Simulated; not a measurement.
## KI: GW calculation

KI (Fm-3m, 2 atoms in the cell), computed with DFT, HSE06, plane waves, PAW, no spin polarisation (unnamed code).

The structure derives from an entry of the Crystallography Open Database. The geometry comes from this level: r2SCAN. It belongs to a series of runs on one base structure; here: G0W0 settings.

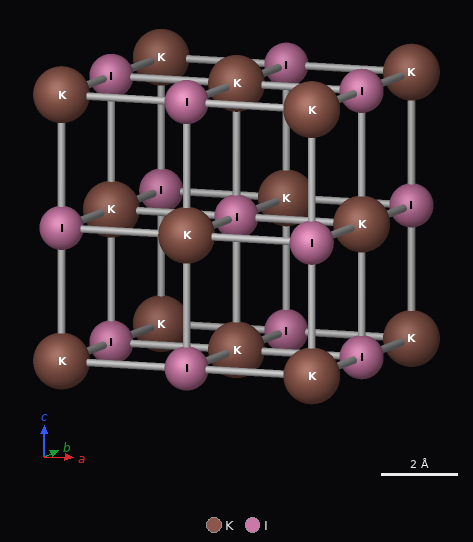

The structure as given in the input (ball-and-stick view of the cell 4 times as large as that of the calculation, set on its symmetry axes, seen slightly off an axis). Near neighbours in the crystal (not all of them lie inside the picture): K has 6 I at 3.54 Å; I has 6 K at 3.54 Å.

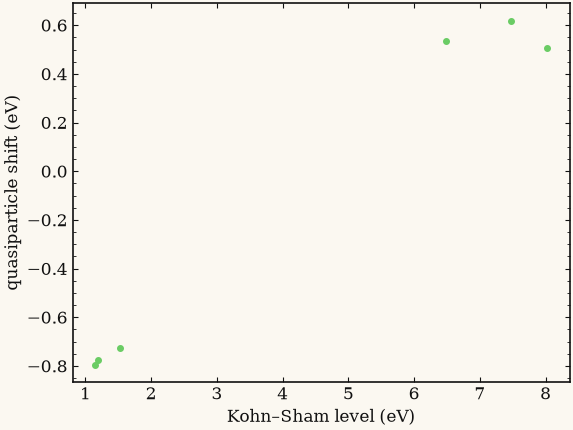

Quasiparticle corrections (linearised) against the Kohn–Sham levels, for the bands and k-points computed. On this mesh the gap goes from 4.96 to 6.21 eV.

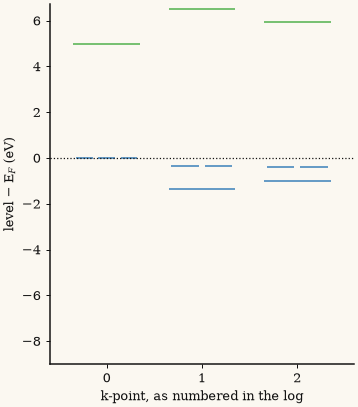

Kohn–Sham levels near the Fermi level (dotted) at the few k-points that the log prints; levels within 0.02 eV of each other stand side by side. Among these points the highest filled and lowest empty levels are 4.96 eV apart, which is the gap on the mesh.

These pictures come from the run below.

Input file:
```yaml
crystal:
  lattice:
    - [0.0, 3.5445661619, 3.5445661619]
    - [3.5445661619, 0.0, 3.5445661619]
    - [3.5445661619, 3.5445661619, 0.0]
  atoms:
    - { symbol: K, position: [0.0, 0.0, 0.0] }
    - { symbol: I, position: [0.5, 0.5, 0.5] }
kpoints:
  mp_grid: { grid: [2, 2, 2] }
hamiltonian:
  xc: hse06
scf:
  occupations: { method: fixed }
gw:
  n_empty_bands: 60
  ecut_chi: 80
  qp_bands: [v1, c1]
  qp_kpoints: band_edges
  screening: { model: contour_deformation }
```

Command:
```bash
dft run input.yaml --threads 4 --pin off --max-ram 3686MiB --backend cpu --events-out ev --progress --plain --runs-dir out
```

Log:
```
exact exchange: scf.exx.singularity resolves to wigner_seitz, which cuts the screened interaction at the faces of the exchange supercell's Wigner-Seitz cell, so that each pair interacts once, at the shortest of its separations (the periodic images that this leaves out come, for a point-like exchange hole, to about 0.014 eV on a filled level). The cut falls within the interaction's reach, and what an exchange supercell this small leaves in the energy, the band gaps and, where it is computed, the pressure is not bounded here. The exchange supercell (the smallest cell that an SCF of this deck is solved on times the 2×2×2 mesh of the exchange sum) has its nearest image at L = 10.03 Å, 2.08 times the interaction's range 1/ω = 4.81 Å. A denser mesh of the exchange sum (kpoints.mp_grid; where a k-mesh is refused, the cell repeated along its short axes), shrinks what is left. The k-mesh (kpoints.mp_grid) can leave an error of its own, as it does under a semilocal functional: two runs of this structure under PBE, one on that k-mesh and one on a denser one or on the cell repeated (per cell), show about how large it is in the energy; in a metal the hybrid's can be larger than they show. Converge the k-mesh under the hybrid itself. See scf.exx.q_mesh
Engine: dft, aarch64-unknown-linux-gnu
Pseudopotentials: kind: paw
Pseudopotential: K, paw, valence charge 9, recommended cutoff 420 eV (normal), K.paw
Pseudopotential: I, paw, valence charge 17, recommended cutoff 420 eV (normal), I.paw
Functional definition: HSE06
  parameter a = 0.25
  parameter omega = 0.11/bohr
  exchange = pbe_x - a*pbe_x_sr(omega) + a*exact_x_sr(omega)
  correlation = pbe_c
davidson cushion auto → on  (no smearing: the cushion is to keep the highest requested band from converging to the state above it; pin scf.eigensolver.cushion to override)
Crystal: 2 atoms, lattice volume = 89.067 Å³
Basis set: ecut = 420 eV, 1807 PW (Γ)
Bands: 17, of which v1, the nominal top of the filled ones, is band 13 counted from 1 (12 counted from 0)
Symmetry: 48 space group operations
Space group: Fm-3m (ITA 225), of the structure as read, at distance tolerance 4.5e-5 Å
k-points: 3 of 8
Non-local potential: K, projectors of the file, l = 0: 3, l = 1: 2, l = 2: 2
Non-local potential: I, projectors of the file, l = 0: 2, l = 1: 2, l = 2: 2, l = 3: 2
PAW form: soft (Blöchl's): semilocal exchange-correlation on the pseudo side does not see the compensation charge
PAW frozen core: K, regenerated for the run's functional, and the local potential with it (the file was generated under x = pbe(κ = 0.804, μ = 0.2195149727645171), c = pbe(β = 0.06672455060314922))
PAW frozen core: I, regenerated for the run's functional, and the local potential with it (the file was generated under x = pbe(κ = 0.804, μ = 0.2195149727645171), c = pbe(β = 0.06672455060314922))
PAW one-centre angular grid: K, 110 points (default); XC on 64 Gauss nodes
PAW one-centre angular grid: I, 590 points (default); XC on 96 Gauss nodes
Initial density: superposition of atomic densities (neutral atoms: chi_scale 0, normalization atom), corrected by the library's trained network
Initial wavefunctions: pseudopotential atomic-orbital guess
Functional: x = pbe(κ = 0.804, μ = 0.2195149727645171), c = pbe(β = 0.06672455060314922), warm-up for x = pbe(κ = 0.804, μ = 0.2195149727645171) + 0.25 (exact − pbe) at short range (hse, ω = 0.20786987370883472 Å⁻¹), c = pbe(β = 0.06672455060314922); HSE06 as pw.x's `hse` composes it (authors' and Libxc's form: `xc: wpbeh`)
SCF iter   1: F=—  HF=-9053.547172 eV  |F-HF|=—  |Δ(HF+E_count)|=         —  Δρ=1.46e-3  dr2=5.50e-3  ethr=1.77e-3  ⟨swp⟩=14.3  Hψ=265  notcnv=0
preconditioner: auto → none  [insulator: Δε(μ)=3.935 eV  Ē_g=13.906 eV  n_scr=14 (ndim 8)  ℏωp=14.7 eV  f_vac=0.141]
iter 2 solved again at ethr=1.13e-6 eV; its pass at ethr=2.11e-5 eV (dr2=2.93e-4 eV) is discarded
SCF iter   2: F=-9053.546829 eV  HF=-9053.546636 eV  |F-HF|=1.93e-4  |Δ(HF+E_count)|=   5.36e-4  Δρ=4.76e-4  dr2=2.90e-4  ethr=1.13e-6  ⟨swp⟩=4.0  Hψ=302  notcnv=0  defer=2
SCF 1 stopped early in 2 iterations: F = -9053.546829 eV  dr2 = 2.90e-4
  greatest PAW one-centre occupation: 0.999 electrons in one spin orbital (limit 2), on the I atom at site 1 (counted from 0), in its partial waves of l = 2
Initial density: handed on by an earlier stage of this run
Initial wavefunctions: those handed on with the density
Functional: x = pbe(κ = 0.804, μ = 0.2195149727645171) + 0.25 (exact − pbe) at short range (hse, ω = 0.20786987370883472 Å⁻¹), c = pbe(β = 0.06672455060314922); HSE06 as pw.x's `hse` composes it (authors' and Libxc's form: `xc: wpbeh`)
Exchange kernel: α = 0.2500, screened, ω = 0.2079 Å⁻¹, Wigner–Seitz truncation, v(0) = 859.4734 eV·Å³, q-mesh 2×2×2, nearest image of the exchange supercell L = 10.03 Å, pair-density grid 18×18×18, without the augmentation charges, whose exchange is taken in its separable form by FFT convolution over the k-point mesh (sized by the pseudopotential files, 30×30×30 at the most), smooth part of the exact exchange by density-matrix convolution
Frozen-core exchange: fock
SCF iter   1: F=—  HF=-9059.292810 eV  |F-HF|=—  |Δ(HF+E_count)|=         —  Δρ=1.80e-3  dr2=3.21e-3  ethr=1.12e-5  ⟨swp⟩=8.3  Hψ=241  notcnv=0
preconditioner: auto → none  [insulator: Δε(μ)=4.945 eV  Ē_g=15.532 eV  n_scr=14 (ndim 8)  ℏωp=14.7 eV  f_vac=0.151]
SCF iter   2: F=—  HF=-9059.292622 eV  |F-HF|=—  |Δ(HF+E_count)|=   1.89e-4  Δρ=8.44e-4  dr2=6.48e-4  ethr=1.12e-5  ⟨swp⟩=3.3  Hψ=130  notcnv=0
SCF iter   3: F=—  HF=-9059.294869 eV  |F-HF|=—  |Δ(HF+E_count)|=   2.25e-3  Δρ=2.52e-4  dr2=6.67e-5  ethr=1.91e-6  ⟨swp⟩=5.0  Hψ=170  notcnv=0
SCF iter   4: F=—  HF=-9059.294870 eV  |F-HF|=—  |Δ(HF+E_count)|=   1.64e-6  Δρ=5.46e-5  dr2=3.16e-6  ethr=2.38e-7  ⟨swp⟩=4.0  Hψ=144  notcnv=0
SCF iter   5: F=-9059.294897 eV  HF=-9059.294897 eV  |F-HF|=8.37e-8  |Δ(HF+E_count)|=   2.72e-5  Δρ=2.88e-5  dr2=4.52e-7  ethr=4.79e-9  ⟨swp⟩=6.3  Hψ=191  notcnv=0  defer=5
SCF 2 stopped early in 5 iterations: F = -9059.294897 eV  dr2 = 4.52e-7
hybrid outer 1: dexx = +2.373e-3 eV, tail = 7.39e-6 eV
Exchange kernel: α = 0.2500, screened, ω = 0.2079 Å⁻¹, Wigner–Seitz truncation, v(0) = 859.4734 eV·Å³, q-mesh 2×2×2, nearest image of the exchange supercell L = 10.03 Å, pair-density grid 18×18×18, without the augmentation charges, whose exchange is taken in its separable form by FFT convolution over the k-point mesh (sized by the pseudopotential files, 30×30×30 at the most), smooth part of the exact exchange by density-matrix convolution
Frozen-core exchange: fock
SCF iter   1: F=—  HF=-9059.294892 eV  |F-HF|=—  |Δ(HF+E_count)|=         —  Δρ=2.81e-5  dr2=4.24e-7  ethr=1.42e-7  ⟨swp⟩=3.3  Hψ=129  notcnv=0
preconditioner: auto → none  [insulator: Δε(μ)=4.960 eV  Ē_g=15.546 eV  n_scr=14 (ndim 8)  ℏωp=14.7 eV  f_vac=0.170]
SCF iter   2: F=-9059.294892 eV  HF=-9059.294892 eV  |F-HF|=1.04e-8  |Δ(HF+E_count)|=   1.50e-7  Δρ=1.12e-5  dr2=4.34e-8  ethr=1.51e-9  ⟨swp⟩=4.7  Hψ=159  notcnv=0
SCF 3 converged in 2 iterations: F = -9059.294892 eV  dr2 = 4.34e-8
hybrid outer 2: dexx = +6.466e-8 eV, tail = 9.63e-8 eV, Δε = 2.13e-3 eV (about 3.26e-4 eV left of the loop's levels)
NSCF: frozen V_eff on 3 k-points
Exchange-term sweep: 0 of 3 (spin, k) points
Exchange-term sweep: 1 of 3 (spin, k) points
Exchange-term sweep: 2 of 3 (spin, k) points
Exchange-term sweep: 3 of 3 (spin, k) points
G₀W₀ screening: q 1/3
G₀W₀ screening: q 2/3
G₀W₀ screening: q 3/3
G₀W₀ self-energy: k 1/3
G₀W₀ self-energy: k 2/3
G₀W₀ self-energy: k 3/3
NSCF: frozen V_eff on 1 k-points
NSCF: frozen V_eff on 1 k-points
hybrid SCF converged: 2 outer / 7 inner (+2 warm-up), last move |dexx| = 6.47e-8 eV, tail = 9.63e-8 eV
Stability not checked: this state was not tested for a lower state beside it, because the functional holds exact exchange (a hybrid, or Hartree-Fock), whose exchange loop this test does not read (fock_operator; see scf.lower_state_search)
Free energy (F): -9059.294892 eV
Frozen-core exchange: fock
Harris-Foulkes:  -9059.294892 eV  (|F-HF|=1.04e-8)
Internal energy: -9059.294892 eV  (E = F + TS)
E sigma→0 (E₀):  -9059.294892 eV
Fermi energy:    1.527416 eV
--- Per-component energies (eV) ---
  E_band       = -575.287219
  E_kinetic    = 443.529921
  E_local      = -2843.751553  (includes V_loc(G=0)·N_el)
  E_nonlocal   = -77.583814
  E_hartree    = 1349.050095
  E_xc         = -211.580646
  E_vxc        = -234.209124  (∫ρ·V_xc dr)
  E_exx        = -74.391159  (= α·E_x^exact, valence–valence)
  E_paw        = -5582.517473  (= ΣΔE_a)
  E_vpaw       = -412.585253  (= ΣTr[D̂ρ^β])
  E_aug_tail   = 0.000007  (compensation charges beyond the density's cutoff)
  E_ewald      = -2061.551622
  E_core_change = -0.498648  (= ΣΔE_core)
  E_smearing   = -0.000000  (= −TS)
  E_closure    = 0.000000  (closes the sum)
  Σ components = -9059.294892   (vs F -9059.294892, Δ=1.82e-12)
--- Band table (eV) ---
  k-point 0: bands = ["-43.3890", "-43.3890", "-43.3862", "-43.3862", "-43.3862", "-29.3822", "-11.5156", "-11.5156", "-11.5156", "-9.7841", "1.5274", "1.5274", "1.5274", "6.4868", "9.1451"]
  k-point 1: bands = ["-43.3890", "-43.3890", "-43.3863", "-43.3863", "-43.3862", "-29.3803", "-11.6614", "-11.5166", "-11.5166", "-9.4932", "0.1879", "1.1893", "1.1893", "8.0218", "10.3919"]
  k-point 2: bands = ["-43.3891", "-43.3889", "-43.3863", "-43.3863", "-43.3861", "-29.3796", "-11.5611", "-11.5341", "-11.5341", "-9.6284", "0.5021", "1.1480", "1.1480", "7.4689", "8.3219"]
  guard bands above this table: 2 of the run's 17 bands. The solve was not asked for them (output.publish_guard_bands: true or output.eigenvalues: true publishes all)
--- G₀W₀: contour deformation, 5 samples at zero and on the imaginary axis and 1 off it, 8 q-points, 60 empty bands' worth ---
  eigenvalues of the whole cell's RPA ε∞ on this k-mesh (on a slab, of 1 + 4πα/V) = 2.7248, 2.7248, 2.7248; static W/v taken at q = 0 is 0.367005
  bands read: the sum over 73 bands ends inside a degenerate multiplet in 1 slot, whose members it reads at an even weight; the widest, k=0: bands 73 to 75 (counted from 1) at 1/3 each
  gw.qp_kpoints: band_edges: 3 of 3 stored k-points solved, in 1 pass; an edge of the gap read off the rows below is read off those points alone
    ik  band        ε_KS         Σx   Σc(E_QP)       V_xc       Z   E_QP_lin       E_QP  E_QP is
     0    13      1.5274   -17.5674     1.9602   -14.8859  0.8205     0.8001     0.8061  root
     0    14      6.4868    -3.8827    -2.9566    -7.3693  0.8511     7.0198     7.0168  root
     1    13      1.1893   -17.0251     1.9538   -14.3030  0.8199     0.4141     0.4210  root
     1    14      8.0218    -3.3235    -2.8599    -6.6872  0.8487     8.5285     8.5257  root
     2    13      1.1480   -17.1089     1.9600   -14.3619  0.8199     0.3538     0.3611  root
     2    14      7.4689    -2.8604    -2.7966    -6.2718  0.8504     8.0877     8.0836  root
```

Summary:

- outcome: converged
- space group (tolerance 0.01 Å): Fm-3m (225)
- electrons treated: 26
- free energy: −9059.2949 eV
- Fermi energy: 1.527 eV
- gap on the k-point mesh: 4.96 eV
- quasiparticle gap on the mesh: 6.21 eV
- hardware: 4 threads of Arm Neoverse N1, 54 GiB of memory available, shared host
- wall time: 15 s (CPU time 42 s)
- peak memory: 0.48 GiB

Notes:

Settings noted for this run: G0W0 settings. The GW levels are not extrapolated in basis or mesh. The k-point mesh may be coarse for a cell of this size, so the results may not be converged.
